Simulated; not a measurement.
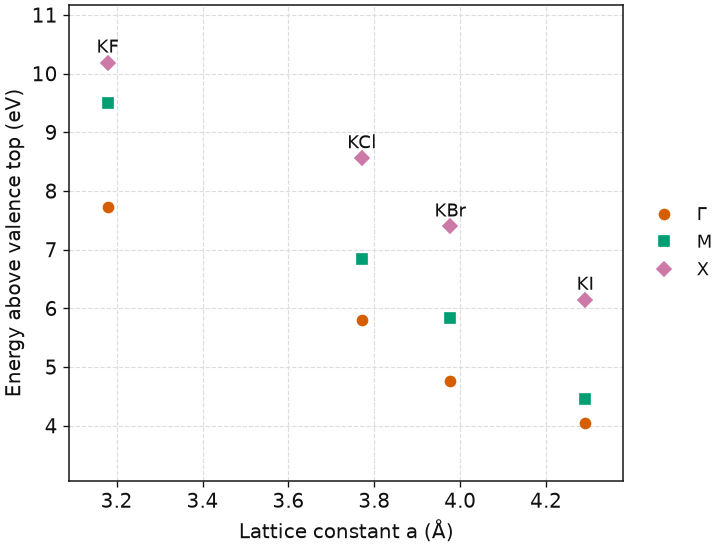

Lowest conduction level at each named k point, counted from the valence-band top at M, for four CsCl-type crystals against the lattice constant, each in a cell relaxed with r2SCAN. All by the program with r2SCAN, without spin-orbit coupling, no moments; potentials: built-in PAW set.

Question: How does the value at Γ change from F to I?

Answer: KF 7.72, KCl 5.80, KBr 4.77 and KI 4.04 eV: it falls at each step to the heavier element.

Question: With the valence top at M, which of these have their lowest conduction level there too?

Answer: Not one of them; KF has it at Γ, KCl has it at Γ, KBr has it at Γ and KI has it at Γ.

| compound | a (Å) | k mesh | Γ (eV) | M (eV) | X (eV) |
| --- | --- | --- | --- | --- | --- |
| KF | 3.179 | 8×8×8 | 7.72 | 9.50 | 10.19 |
| KCl | 3.771 | 8×8×8 | 5.80 | 6.84 | 8.56 |
| KBr | 3.976 | 6×6×6 | 4.77 | 5.84 | 7.39 |
| KI | 4.291 | 6×6×6 | 4.04 | 4.45 | 6.15 |

The PAW data sets were made with another functional. LDA, GGA and most meta-GGA functionals understate gaps. Spin-orbit coupling is left out, which matters for I and Br. The usual form of KF is rocksalt. The usual form of KCl is rocksalt. The usual form of KBr is rocksalt. The usual form of KI is rocksalt.

Time and hardware: 4 timed runs behind this (r2SCAN single point; inputs of 2 atoms) took 1.5 to 12 s of wall time each, on 2 to 4 threads of Arm Neoverse V1 (where recorded). Launch command of the longest: `dft run input.yaml --threads 2 --pin off --max-ram 2211MiB --backend cpu --events-out ev --progress --plain --runs-dir out`. Some hosts were shared, so the times are rough. The program was a development build.
